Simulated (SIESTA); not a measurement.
# Energy of AlN along an even scaling of the cell

System: AlN (F-43m, 2 atoms in the cell).
Method: Kohn-Sham DFT of a periodic cell, PBE, PseudoDojo 0.4 standard, converted to PSML, no spin polarisation (SIESTA 5.4.2).

The 7 runs differ only in the geometry, by an even scaling of the cell at fixed fractional positions. The structure derives from a Materials Project entry.

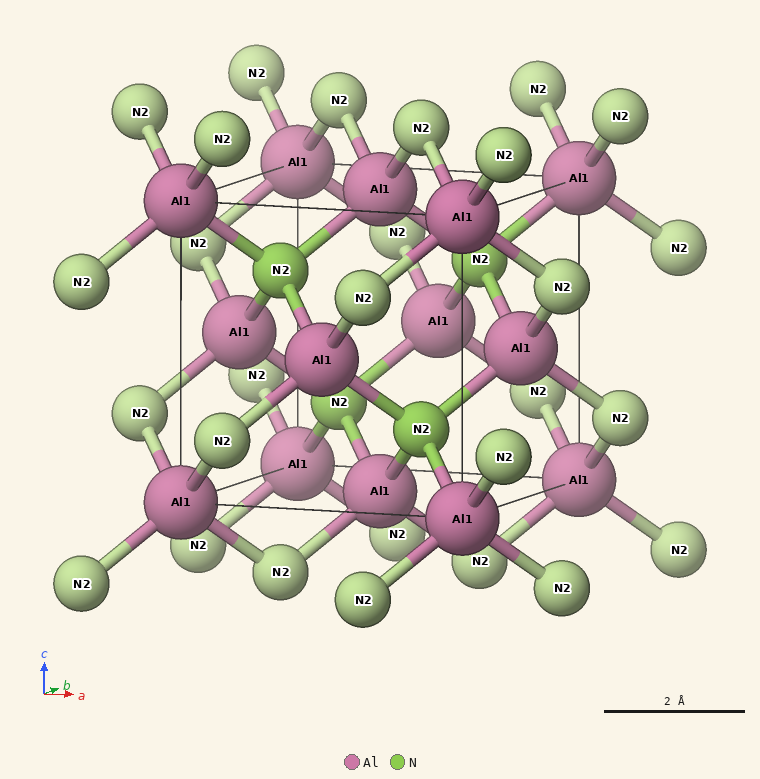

Figure 1. The structure of run 4 (ball-and-stick view of the cell 4 times as large as that of the calculation, set on its symmetry axes, seen slightly off an axis; neighbours outside the cell are drawn fainter; atoms are numbered from 1 in the order of the input).

### Input of run 4
```
SystemName                      AlN
SystemLabel                     AlN
NumberOfSpecies                 2
NumberOfAtoms                   2
%block ChemicalSpeciesLabel
  1  13 Al
  2   7 N
%endblock ChemicalSpeciesLabel

LatticeConstant                 1.0 Ang
%block LatticeVectors
     0.0000000000     2.1839935596     2.1839935596
     2.1839935596     0.0000000000     2.1839935596
     2.1839935596     2.1839935596     0.0000000000
%endblock LatticeVectors
AtomicCoordinatesFormat         Fractional
%block AtomicCoordinatesAndAtomicSpecies
     0.0000000000     0.0000000000     0.0000000000  1  Al
     0.2500000000     0.2500000000     0.2500000000  2  N
%endblock AtomicCoordinatesAndAtomicSpecies

%block kgrid.MonkhorstPack
   10   0   0  0.0
    0  10   0  0.0
    0   0  10  0.0
%endblock kgrid.MonkhorstPack
XC.Functional                   GGA
XC.Authors                      PBE
PAO.BasisSize                   TZDP
PAO.EnergyShift                 0.003 Ry
Mesh.Cutoff                     800 Ry
OccupationFunction              FD
ElectronicTemperature           0.05 eV
MaxSCFIterations                120
SCF.MustConverge                false
SCF.Mixer.Method                Pulay
SCF.Mixer.Weight                0.25
SCF.Mixer.History               8
SCF.DM.Tolerance                5.0e-05
SCF.H.Tolerance                 1.0e-03 eV
WriteForces                     true
Charge.Mulliken                 end
%block PAO.PolarizationScheme
  Al non-perturbative
  N non-perturbative
%endblock PAO.PolarizationScheme
```

Command:
```bash
siesta < AlN.fdf > AlN.out 2>&1
```

Lattice vectors (Å) and fractional positions of run 4:
```
   0.000000    2.183994    2.183994
   2.183994    0.000000    2.183994
   2.183994    2.183994    0.000000
Al  0.000000  0.000000  0.000000
N   0.250000  0.250000  0.250000
```

Run 3 differs from it as follows:
```diff
-     0.0000000000     2.1839935596     2.1839935596
-     2.1839935596     0.0000000000     2.1839935596
-     2.1839935596     2.1839935596     0.0000000000
+     0.0000000000     2.1693354430     2.1693354430
+     2.1693354430     0.0000000000     2.1693354430
+     2.1693354430     2.1693354430     0.0000000000
```

### Results, with one run withheld

| run | volume per atom (Å³) | free energy per atom, from the lowest run given (meV) | pressure (GPa) | gap on the mesh (eV) |
| --- | --- | --- | --- | --- |
| 1 | 9.792 | 57.92 | 20.09 | 3.38 |
| 2 | 10.001 | 35.08 | 15.15 | 3.36 |
| 3 | 10.209 | ? | ? | ? |
| 4 | 10.417 | 7.19 | 6.57 | 3.33 |
| 5 | 10.626 | 1.16 | 2.78 | 3.31 |
| 6 | 10.834 | 0.00 | −0.93 | 3.30 |
| 7 | 11.042 | 3.47 | −4.36 | 3.28 |

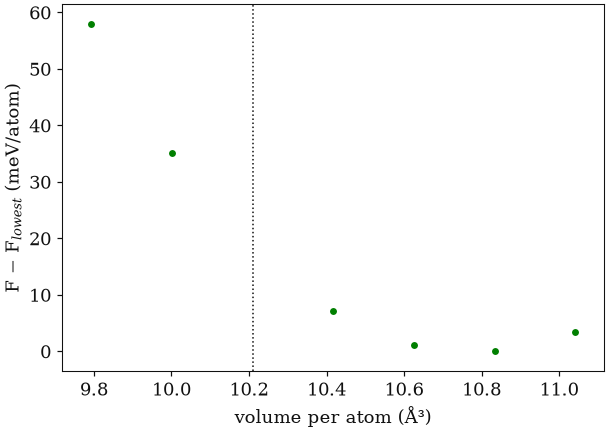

Figure 2. Free energy per atom of the runs given; the dotted line marks run 3.

Estimate the energy of run 3 from the others.

A cubic polynomial in V^(−2/3) (the Birch–Murnaghan form), fitted to the 6 runs given, misses them by at most 0.04 meV per atom. With x = V^(−2/3) − 0.20940 Å⁻², it reads F = 6.406 + 2897.6 x + 3.1609e+05 x² − 1.1986e+06 x³ (meV per atom). At run 3 it gives 18.36 meV per atom, and the run itself gives 18.37. The slope of the fit gives a pressure −dF/dV of 10.71 GPa there, and the run prints 10.69 GPa. The fit has its minimum at 10.779 Å³ per atom, where V d²F/dV² gives 184 GPa: the bulk modulus at this level, since symmetry fixes the shape and the positions. The gap on the mesh goes, without turning, from 3.38 eV in run 1 to 3.28 eV in run 7; run 3 has 3.34 eV. These are gaps of this functional on this mesh, which can miss the band edges; they aren't the measured gap.

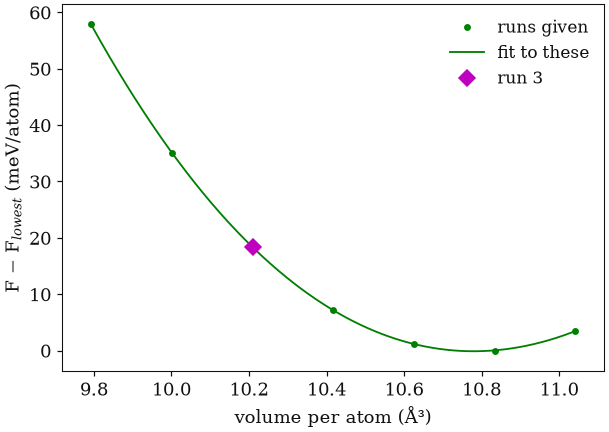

Figure 3. The fit and the withheld run.

### Some lines of the output (run 3)
```
[...]
outcell: Cell volume (Ang**3)        :     20.4179
stepf: Fermi-Dirac step function
siesta: Etot    =      -344.875797
siesta: FreeEng =      -344.875797
        iscf     Eharris(eV)        E_KS(eV)     FreeEng(eV)     dDmax    Ef(eV) dHmax(eV)
siesta: E_KS(eV) =             -347.8587
siesta: E_KS - E_eggbox =      -347.8587
siesta: Etot    =      -347.858675
siesta: FreeEng =      -347.858675
siesta:         Fermi =      -7.362809
siesta: Cell volume =         20.417856 Ang**3
    Orbital volume contribution        =           3.219401 eV
```

Notes: Points of doubt noted for this run: mulliken charges of long orbitals. With a small basis of atomic orbitals these values can differ much from converged plane-wave results.

Timing: 7 timed runs behind this (PBE single point; inputs of 2 atoms) took 2.8 to 3.9 min of wall time each (median 3.2 min), on one thread of Arm Neoverse V2. Launch command of the longest: `siesta AlN.fdf > AlN.out 2>&1`. The hosts were shared with other jobs, which can slow a run.
